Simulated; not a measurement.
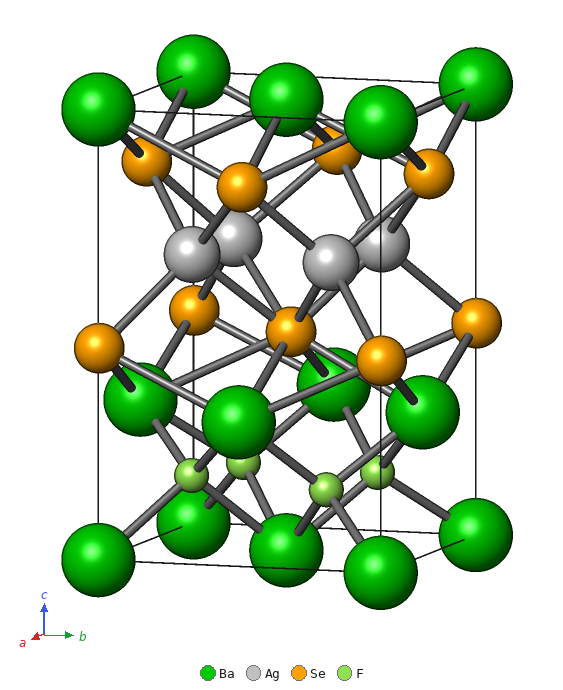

A ball-and-stick picture of a crystal structure, seen slightly off an axis. Atoms at the boundary of the unit cell (the box) are drawn once for each face, edge or corner they touch.

Connected in the drawing: Ag–Se up to 3.43 Å, Ba–F up to 3.29 Å, Ba–Se up to 4.28 Å (cut-off distances).

The composition is BaAgSeF.

> Describe the environment of the Se atoms.

Each Se has four Ba and four Ag.

> How many neighbours does F have, and of what kind?

Each F has four Ba in a distorted tetrahedral arrangement.

> How do the bonded atoms link up through the crystal?

With all bonds counted the structure is a three-dimensional framework. Leaving out the bonds to Ba, what remains is AgSe layers parallel to (001).

The model was built from a structure listed in the Materials Project. The cell is a frame of a molecular-dynamics run on it. An electronic-structure calculation with the program was run on it.
